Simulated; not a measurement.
Consider Cd₁₅CuTe₁₆ (cell with a defect).

```
CELL_PARAMETERS angstrom
6.62004 6.62004 6.62004
-6.62004 6.62004 -6.62004
-6.62004 -6.62004 6.62004
ATOMIC_POSITIONS crystal
Cu 0.00000 0.00000 0.00000
Cd 0.00000 0.75496 0.24793
Cd 0.24793 0.75496 0.00000
Cd 0.00000 0.50000 0.50000
Cd 0.24504 0.49297 0.24504
Cd 0.50000 0.50000 0.00000
Cd 0.00000 0.24793 0.75496
Cd 0.24504 0.24504 0.49297
Cd 0.49297 0.24504 0.24504
Cd 0.75496 0.24793 0.00000
Cd 0.24793 0.00000 0.75496
Cd 0.50000 0.00000 0.50000
Cd 0.75496 0.00000 0.24793
Cd 0.50703 0.75207 0.75207
Cd 0.75207 0.75207 0.50703
Cd 0.75207 0.50703 0.75207
Te 0.23073 0.00000 0.00000
Te 0.24907 0.74790 0.24907
Te 0.49883 0.75093 0.00000
Te 0.25210 0.50117 0.50117
Te 0.50117 0.50117 0.25210
Te 0.75093 0.49883 0.00000
Te 0.24907 0.24907 0.74790
Te 0.50117 0.25210 0.50117
Te 0.74790 0.24907 0.24907
Te 0.00000 0.23073 0.00000
Te 0.49883 0.00000 0.75093
Te 0.75093 0.00000 0.49883
Te 0.00000 0.00000 0.23073
Te 0.76927 0.76927 0.76927
Te 0.00000 0.75093 0.49883
Te 0.00000 0.49883 0.75093
```

Spin-polarised.

All numbers below come from DFT PBE, scalar-relativistic, plane waves, PAW.

Predict the valence pseudo-density and electron localisation function between the atoms.

Cu–Te (2.65 Å): ρ at the midpoint is about 0.39 e/Å³, with its minimum of 0.34 e/Å³ about 1.2 Å from Cu; the ELF is about 0.55 at the midpoint.
Cd–Te (2.88 Å): ρ is about 0.32 e/Å³ halfway; the ELF is about 0.50 at the midpoint and 0.15 at its lowest between the atoms.

Does the calculation give a band gap?

It has no gap at the Fermi level in this calculation.

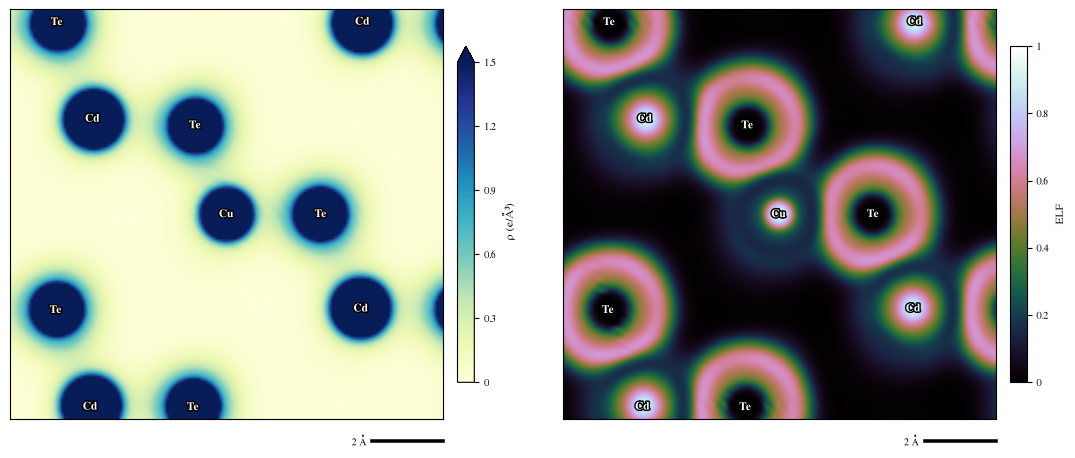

Computed valence pseudo-density and electron localisation function on the (010) plane of the calculation cell, in this order. 

In a PAW calculation such maps are meaningful between the atoms, not at the nuclei.

The PBE relaxation behind this (32 atoms in its input) took 5.4 min on 8 threads of Arm Neoverse V1, with a peak memory of 7 GiB. The command was `dft run input.yaml --threads 8 --pin off --max-ram 16384MiB --backend cpu --events-out ev --progress --plain --runs-dir out`. The host was shared, so the time is rough. The program was a development build.
